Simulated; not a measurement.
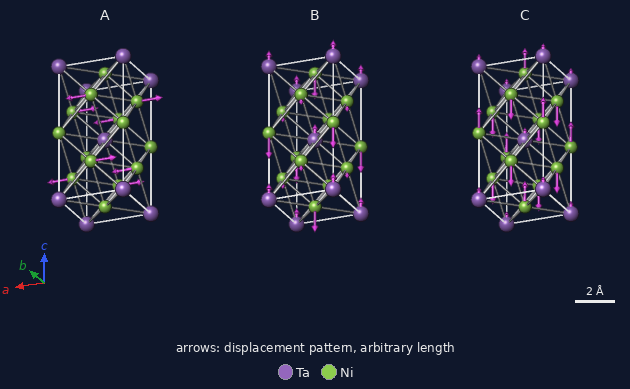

Modes of a crystal of TaNi$_{3}$, space group I4/mmm (No. 139), at the zone centre (one member of each degenerate set). Displacements are drawn as pink arrows; their common scale and sign are arbitrary. A ball-and-stick model of the conventional cell (2 times the calculation's cell), seen from a free direction. Lengths and directions refer to the drawn axes.

Computed with DFT PBE, scalar-relativistic, plane waves, PAW.

The frequencies depend somewhat on the k-mesh and the smearing.

Give the symmetry species and the selection rules of each.

A is E_g, Raman-active by symmetry (240 cm⁻¹). B is A₂u, infrared-active by symmetry (158 cm⁻¹). C is A₂u, infrared-active by symmetry (227 cm⁻¹). The crystal has a centre of inversion, so no mode is both. In a metal the free carriers screen the infrared response.

The PBE phonon run behind this took 11 min of wall time on 4 threads of Intel Xeon at 2.7 GHz, with a peak memory of 5.1 GiB. The host was shared, so the time is rough. The program was a development build.
